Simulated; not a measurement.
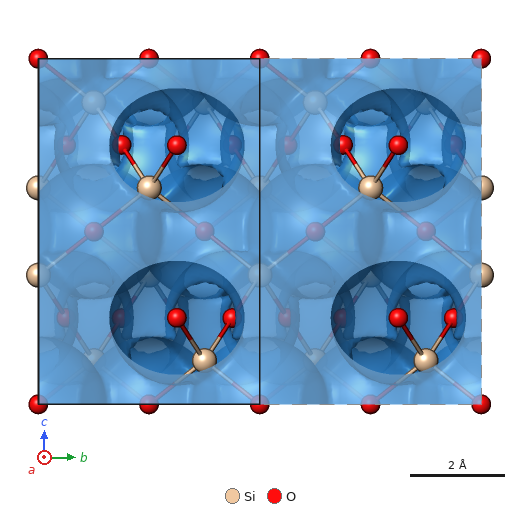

The blue surface encloses the points that the centre of a probe sphere of radius 0.20 Å can occupy in SiO2, computed on a grid of about 0.16 Å (1×2×1 cells shown, view along the a axis; pale faces close the region where the box cuts it).

The atoms' radii are Shannon crystal radii (six-coordinate where tabulated): Si 0.54 Å, O 1.26 Å.

Source of the atomic positions: the geometry relaxed with DFT PBE, scalar-relativistic, plane waves, PAW.

```
Si O
1.0
     9.52108    0.00000    0.00000
     0.00000    4.75916    0.00000
    -4.75495    0.00000    7.42787
Si O
8 16
Cartesian
  -2.3741 3.5682 6.4898
  -0.0001 2.3812 2.7754
  4.7662 2.3812 4.6525
  7.1402 3.5682 0.9380
  2.3865 1.1886 6.4898
  4.7604 0.0016 2.7754
  0.0057 0.0016 4.6525
  2.3797 1.1886 0.9380
  8.3284 2.9748 1.8592
  -3.5623 2.9748 5.5687
  -1.1826 4.1659 5.5746
  5.9488 4.1659 1.8533
  -1.7681 2.3761 7.4258
  6.5342 2.3761 0.0020
  5.3696 1.1929 3.7103
  -0.6035 1.1929 3.7176
  3.5679 0.5952 1.8592
  1.1983 0.5952 5.5687
  3.5779 1.7864 5.5746
  1.1882 1.7864 1.8533
  2.9925 4.7557 7.4258
  1.7737 4.7557 0.0020
  0.6090 3.5725 3.7103
  4.1571 3.5725 3.7176
```

Do these regions connect?

Where they connect, they form a three-dimensional network.

What share of the cell can the probe's centre reach?

About 40 % of the volume (130 Å³ of 336.6 Å³).

Give the largest included and the largest free sphere.

The largest sphere that fits anywhere has a diameter of 2.05 Å; the largest that can travel through the crystal, about 1.6 Å.

How does the connectivity change as the probe shrinks?

Below a radius of about 0.80 Å the space forms one-dimensional channels along [1-10] and its symmetry equivalents, which do not meet. Below a radius of about 0.76 Å the space forms a three-dimensional network. These are grid estimates, good to about 0.05 Å.

The PBE cell relaxation behind this (12 atoms in its input) took 6.6 min (wall time) on 2 threads of Arm Neoverse V1, with a peak memory of 0.87 GiB. The command was `dft run input.yaml --threads 2 --pin off --max-ram 5120MiB --backend cpu --events-out ev --progress --plain --runs-dir out`. The host was shared, so the time is rough. The program was a development build.
